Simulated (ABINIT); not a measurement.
Run report: MgI$_{2}$, optical-spectrum calculation (part 2 of 2)

MgI$_{2}$ (3 atoms in the cell); Kohn-Sham DFT of a periodic cell, PBE, PseudoDojo NC SR PBE v0.4.1 standard, no spin polarisation (ABINIT 10.8.3); cutoff 1088.46 eV, 8×8×4 k-mesh, fixed occupations. The structure derives from an entry of the Crystallography Open Database.

Geometry of the input (Å; fractional positions):
```
4.1400  0.0000  0.0000
-2.0700  3.5853  0.0000
0.0000  0.0000  6.8800
I  0.6667  0.3333  0.7500
I  0.3333  0.6667  0.2500
Mg 0.0000  0.0000  0.0000
```

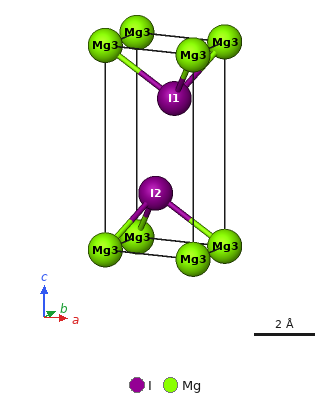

**Figure 1.** The input geometry (ball-and-stick view of the cell of the calculation, seen slightly off an axis; atoms are numbered from 1 in the order of the input). An atom can appear more than once, as a periodic image.

## What the program printed, continued
```
     iter   Etot(hartree)      deltaE(h)  residm     vres2
 ETOT  1  -85.291182611599    -8.529E+01 9.264E-01 1.344E+02
 ETOT  2  -85.385656351550    -9.447E-02 7.970E-06 1.707E+01
 ETOT  3  -85.386382415257    -7.261E-04 1.206E-05 6.116E-01
 ETOT  4  -85.386401914984    -1.950E-05 4.480E-07 2.552E-02
 ETOT  5  -85.386402842815    -9.278E-07 2.037E-08 1.657E-03
 ETOT  6  -85.386402885971    -4.316E-08 4.243E-10 3.491E-05
 ETOT  7  -85.386402887678    -1.707E-09 4.515E-11 5.635E-06
 ETOT  8  -85.386402887956    -2.780E-10 5.540E-12 3.912E-07
 ETOT  9  -85.386402887973    -1.708E-11 2.583E-13 8.528E-09
 ETOT 10  -85.386402887977    -4.746E-12 3.317E-15 1.104E-10
 ETOT 11  -85.386402887977     2.700E-13 6.145E-17 1.685E-12
 ETOT 12  -85.386402887975     2.601E-12 5.597E-19 4.947E-14

 At SCF step   12       vres2   =  4.95E-14 < tolvrs=  1.00E-12 =>converged.

 Cartesian components of stress tensor (hartree/bohr^3)
  sigma(1 1)= -2.87742697E-05  sigma(3 2)=  0.00000000E+00
  sigma(2 2)= -2.87742698E-05  sigma(3 1)=  0.00000000E+00
  sigma(3 3)= -9.87392394E-06  sigma(2 1)=  0.00000000E+00

--- !ResultsGS
iteration_state: {dtset: 1, }
comment   : Summary of ground state results
lattice_vectors:
- [  7.8234662,   0.0000000,   0.0000000, ]
- [ -3.9117331,   6.7753204,   0.0000000, ]
- [  0.0000000,   0.0000000,  13.0013157, ]
lattice_lengths: [   7.82347,    7.82347,   13.00132, ]
lattice_angles: [ 90.000,  90.000, 120.000, ] # degrees, (23, 13, 12)
lattice_volume:   6.8915411E+02
convergence: {deltae:  2.601E-12, res2:  4.947E-14, residm:  5.597E-19, diffor: null, }
etotal    :  -8.53864029E+01
entropy   :   0.00000000E+00
fermie    :   5.41329559E-02
cartesian_stress_tensor: # hartree/bohr^3
- [ -2.87742697E-05,   0.00000000E+00,   0.00000000E+00, ]
- [  0.00000000E+00,  -2.87742698E-05,   0.00000000E+00, ]
- [  0.00000000E+00,   0.00000000E+00,  -9.87392394E-06, ]
pressure_GPa:   6.6121E-01
xred      :
- [  6.6667E-01,   3.3333E-01,   7.5000E-01,  I]
- [  3.3333E-01,   6.6667E-01,   2.5000E-01,  I]
- [  0.0000E+00,   0.0000E+00,   0.0000E+00, Mg]
cartesian_forces: # hartree/bohr
- [  1.14725160E-29,  -3.31183010E-29,   4.54598147E-03, ]
- [ -2.29450320E-29,   2.64946408E-29,  -4.54598147E-03, ]
- [  1.14725160E-29,   6.62366021E-30,  -5.78241159E-19, ]
force_length_stats: {min:   5.78241159E-19, max:   4.54598147E-03, mean:   3.03065431E-03, }
...

 Integrated electronic density in atomic spheres:
 ------------------------------------------------
 Atom  Sphere_radius  Integrated_density
    1        2.00000          2.87946659
    2        2.00000          2.87946659
    3        2.00000          8.22839204
================================================================================

 ----iterations are completed or convergence reached----

 Mean square residual over all n,k,spin=   18.720E-20; max=  55.968E-20
 reduced coordinates (array xred) for    3 atoms
       0.666666666667      0.333333333333      0.750000000000
       0.333333333333      0.666666666667      0.250000000000
       0.000000000000      0.000000000000      0.000000000000
 rms dE/dt=  2.7862E-02; max dE/dt=  5.9104E-02; dE/dt below (all hartree)
    1       0.000000000000      0.000000000000     -0.059103740443
    2       0.000000000000     -0.000000000000      0.059103740443
    3       0.000000000000      0.000000000000      0.000000000000

 cartesian coordinates (angstrom) at end:
    1      2.06999999860874     1.19511505644075     5.15999999648936
    2      0.00000000000000     2.39023011288151     1.71999999882979
    3      0.00000000000000     0.00000000000000     0.00000000000000

 cartesian forces (hartree/bohr) at end:
    1      0.00000000000000    -0.00000000000000     0.00454598147120
    2     -0.00000000000000     0.00000000000000    -0.00454598147120
    3      0.00000000000000     0.00000000000000    -0.00000000000000
 frms,max,avg= 2.1429962E-03 4.5459815E-03   0.000E+00  0.000E+00  0.000E+00 h/b

 cartesian forces (eV/Angstrom) at end:
    1      0.00000000000000    -0.00000000000000     0.23376376611691
    2     -0.00000000000000     0.00000000000000    -0.23376376611691
    3      0.00000000000000     0.00000000000000    -0.00000000000000
 frms,max,avg= 1.1019730E-01 2.3376377E-01   0.000E+00  0.000E+00  0.000E+00 e/A
 length scales=  7.823466156000  7.823466156000 13.001315737400 bohr
              =  4.139999997217  4.139999997217  6.879999995319 angstroms
 Fermi (or HOMO) energy (hartree) =   0.05413   Average Vxc (hartree)=  -0.30691
 Eigenvalues (hartree) for nkpt=  30  k points:
 kpt#   1, nband= 12, wtk=  0.00781, kpt=  0.0000  0.0000  0.1250 (reduced coord)
  -2.71413   -1.49210   -1.49210   -1.49194   -0.38693   -0.36368   -0.07409    0.04171
   0.04171    0.04608    0.05413    0.05413
 prteigrs : prtvol=0 or 1, do not print more k-points.

--- !EnergyTerms
iteration_state     : {dtset: 1, }
comment             : Components of total free energy in Hartree
kinetic             :  4.02316083713446E+01
hartree             :  3.08323167123444E+01
xc                  : -1.59113296668970E+01
Ewald energy        : -4.11460405787942E+01
psp_core            :  1.65664198099230E+00
local_psp           : -8.68643516757066E+01
non_local_psp       : -1.41852480312580E+01
total_energy        : -8.53864028879745E+01
total_energy_eV     : -2.32348238913962E+03
band_energy         : -1.58825600456775E+01
...

 Cartesian components of stress tensor (hartree/bohr^3)
  sigma(1 1)= -2.87742697E-05  sigma(3 2)=  0.00000000E+00
  sigma(2 2)= -2.87742698E-05  sigma(3 1)=  0.00000000E+00
  sigma(3 3)= -9.87392394E-06  sigma(2 1)=  0.00000000E+00

-Cartesian components of stress tensor (GPa)         [Pressure=  6.6121E-01 GPa]
- sigma(1 1)= -8.46568242E-01  sigma(3 2)=  0.00000000E+00
- sigma(2 2)= -8.46568244E-01  sigma(3 1)=  0.00000000E+00
- sigma(3 3)= -2.90500872E-01  sigma(2 1)=  0.00000000E+00

================================================================================
== DATASET  2 ==================================================================

--- !DatasetInfo
iteration_state: {dtset: 2, }
dimensions: {natom: 3, nkpt: 30, mband: 24, nsppol: 1, nspinor: 1, nspden: 1, mpw: 8348, }
cutoff_energies: {ecut:  40.0, pawecutdg:  -1.0, }
electrons: {nelect:   2.40000000E+01, charge:   0.00000000E+00, occopt:   1.00000000E+00, tsmear:   1.00000000E-02, }
meta: {optdriver: 0, ionmov: 0, optcell: 0, iscf: -2, paral_kgb: 0, }
...

 mkfilename : getden/=0, take file _DEN from output of DATASET   1.

 Exchange-correlation functional for the present dataset will be:
  GGA: Perdew-Burke-Ernzerhof functional - ixc=11
  J.P.Perdew, K.Burke, M.Ernzerhof, PRL 77, 3865 (1996)

 Real(R)+Recip(G) space primitive vectors, cartesian coordinates (Bohr,Bohr^-1):
 R(1)=  7.8234662  0.0000000  0.0000000  G(1)=  0.1278206  0.0737972  0.0000000
 R(2)= -3.9117331  6.7753204  0.0000000  G(2)=  0.0000000  0.1475945  0.0000000
 R(3)=  0.0000000  0.0000000 13.0013157  G(3)=  0.0000000  0.0000000  0.0769153
 Unit cell volume ucvol=  6.8915411E+02 bohr^3
 Angles (23,13,12)=  9.00000000E+01  9.00000000E+01  1.20000000E+02 degrees

 getcut: wavevector=  0.0000  0.0000  0.0000  ngfft=  48  48  80
         ecut(hartree)=     40.000   => boxcut(ratio)=   2.15500
--------------------------------------------------------------------------------

================================================================================
 Non-SCF case, kpt    1 (  0.00000  0.00000  0.12500), residuals and eigenvalues=
  4.66E-13  3.58E-13  2.54E-13  2.85E-13  5.16E-13  5.77E-13  2.25E-13  4.63E-13
  5.42E-13  2.08E-13  5.09E-13  9.64E-13  1.22E-13  2.19E-13  3.97E-13  4.98E-13
  7.44E-13  1.78E-13  4.88E-13  7.07E-13  9.51E-13  5.46E-13  2.99E-05  8.65E-05
 -2.7141E+00 -1.4921E+00 -1.4921E+00 -1.4919E+00 -3.8693E-01 -3.6368E-01
 -7.4088E-02  4.1712E-02  4.1712E-02  4.6085E-02  5.4133E-02  5.4133E-02
  1.9456E-01  2.3390E-01  3.0478E-01  3.0478E-01  3.3068E-01  3.5802E-01
  3.5802E-01  4.0784E-01  4.1210E-01  4.1210E-01  4.5613E-01  4.5977E-01
 prteigrs : prtvol=0 or 1, do not print more k-points.

--- !ResultsGS
iteration_state: {dtset: 2, }
comment   : Summary of ground state results
lattice_vectors:
- [  7.8234662,   0.0000000,   0.0000000, ]
- [ -3.9117331,   6.7753204,   0.0000000, ]
- [  0.0000000,   0.0000000,  13.0013157, ]
lattice_lengths: [   7.82347,    7.82347,   13.00132, ]
lattice_angles: [ 90.000,  90.000, 120.000, ] # degrees, (23, 13, 12)
lattice_volume:   6.8915411E+02
convergence: {deltae:  0.000E+00, res2:  0.000E+00, residm:  9.902E-13, diffor:  0.000E+00, }
etotal    :  -8.53864029E+01
entropy   :   0.00000000E+00
fermie    :   5.41329559E-02
cartesian_stress_tensor: null
pressure_GPa: null
xred      :
- [  6.6667E-01,   3.3333E-01,   7.5000E-01,  I]
- [  3.3333E-01,   6.6667E-01,   2.5000E-01,  I]
- [  0.0000E+00,   0.0000E+00,   0.0000E+00, Mg]
cartesian_forces: null
force_length_stats: {min: null, max: null, mean: null, }
...

 Integrated electronic density in atomic spheres:
 ------------------------------------------------
 Atom  Sphere_radius  Integrated_density
    1        2.00000          2.87946659
    2        2.00000          2.87946659
    3        2.00000          8.22839204
================================================================================

 ----iterations are completed or convergence reached----

 Mean square residual over all n,k,spin=   43.703E-14; max=  99.021E-14
 reduced coordinates (array xred) for    3 atoms
       0.666666666667      0.333333333333      0.750000000000
       0.333333333333      0.666666666667      0.250000000000
       0.000000000000      0.000000000000      0.000000000000

 cartesian coordinates (angstrom) at end:
    1      2.06999999860874     1.19511505644075     5.15999999648936
    2      0.00000000000000     2.39023011288151     1.71999999882979
    3      0.00000000000000     0.00000000000000     0.00000000000000
 length scales=  7.823466156000  7.823466156000 13.001315737400 bohr
              =  4.139999997217  4.139999997217  6.879999995319 angstroms
 Eigenvalues (hartree) for nkpt=  30  k points:
 kpt#   1, nband= 24, wtk=  0.00781, kpt=  0.0000  0.0000  0.1250 (reduced coord)
  -2.71413   -1.49210   -1.49210   -1.49194   -0.38693   -0.36368   -0.07409    0.04171
   0.04171    0.04608    0.05413    0.05413    0.19456    0.23390    0.30478    0.30478
   0.33068    0.35802    0.35802    0.40784    0.41210    0.41210    0.45613    0.45977
 prteigrs : prtvol=0 or 1, do not print more k-points.

================================================================================
== DATASET  3 ==================================================================

--- !DatasetInfo
iteration_state: {dtset: 3, }
dimensions: {natom: 3, nkpt: 30, mband: 20, nsppol: 1, nspinor: 1, nspden: 1, mpw: 8348, }
cutoff_energies: {ecut:  40.0, pawecutdg:  -1.0, }
electrons: {nelect:   2.40000000E+01, charge:   0.00000000E+00, occopt:   1.00000000E+00, tsmear:   1.00000000E-02, }
meta: {optdriver: 8, wfk_task: 7, }
...

 mkfilename : getwfk/=0, take file _WFK from output of DATASET   2.

 Exchange-correlation functional for the present dataset will be:
  GGA: Perdew-Burke-Ernzerhof functional - ixc=11
  J.P.Perdew, K.Burke, M.Ernzerhof, PRL 77, 3865 (1996)

--------------------------------------------------------------------------------

 Computation of velocity matrix elements (DDK)

 Parameters extracted from the Abinit header:
    ecut:     40.0
    nkpt:    256
    mband:   24
    nsppol:  1
    nspinor: 1
    useylm:  0
    inclvkb: 2
    bmin: 1, bmax: 24
    Computing diagonal and off-diagonal matrix elements
    Between band index bmin: 1, bmax: 24

== END DATASET(S) ==============================================================
================================================================================

 -outvars: echo values of variables after computation  --------
            acell      7.8234661560E+00  7.8234661560E+00  1.3001315737E+01 Bohr
           etotal1    -8.5386402888E+01
           etotal3     0.0000000000E+00
            fcart1     1.1472516016E-29 -3.3118301049E-29  4.5459814712E-03
                      -2.2945032031E-29  2.6494640839E-29 -4.5459814712E-03
                       1.1472516016E-29  6.6236602097E-30 -5.7824115866E-19
            fcart3     0.0000000000E+00  0.0000000000E+00  0.0000000000E+00
                       0.0000000000E+00  0.0000000000E+00  0.0000000000E+00
                       0.0000000000E+00  0.0000000000E+00  0.0000000000E+00
            rprim      1.0000000000E+00  0.0000000000E+00  0.0000000000E+00
                      -5.0000000000E-01  8.6602540380E-01  0.0000000000E+00
                       0.0000000000E+00  0.0000000000E+00  1.0000000000E+00
           strten1    -2.8774269684E-05 -2.8774269769E-05 -9.8739239430E-06
                       0.0000000000E+00  0.0000000000E+00  0.0000000000E+00
           strten3     0.0000000000E+00  0.0000000000E+00  0.0000000000E+00
                       0.0000000000E+00  0.0000000000E+00  0.0000000000E+00
           xangst      2.0699999986E+00  1.1951150564E+00  5.1599999965E+00
                       6.9142978109E-18  2.3902301129E+00  1.7199999988E+00
                       0.0000000000E+00  0.0000000000E+00  0.0000000000E+00
             xred      6.6666666667E-01  3.3333333333E-01  7.5000000000E-01
                       3.3333333333E-01  6.6666666667E-01  2.5000000000E-01
                       0.0000000000E+00  0.0000000000E+00  0.0000000000E+00
 Calculation completed.
```

## Key numbers

- outcome: converged
- space group (tolerance 0.01 Å): P-3m1 (164)
- electrons treated: 24
- free energy: −2323.4824 eV
- Fermi energy: 1.473 eV
- pressure: 0.66 GPa
- largest force (length of the vector): 0.234 eV/Å
- hardware: 1 thread of Intel Xeon @ 2.50GHz (Skylake/Cascade Lake), 64 GiB of memory available, shared host
- wall time: 5.6 min
- peak memory: 0.87 GiB
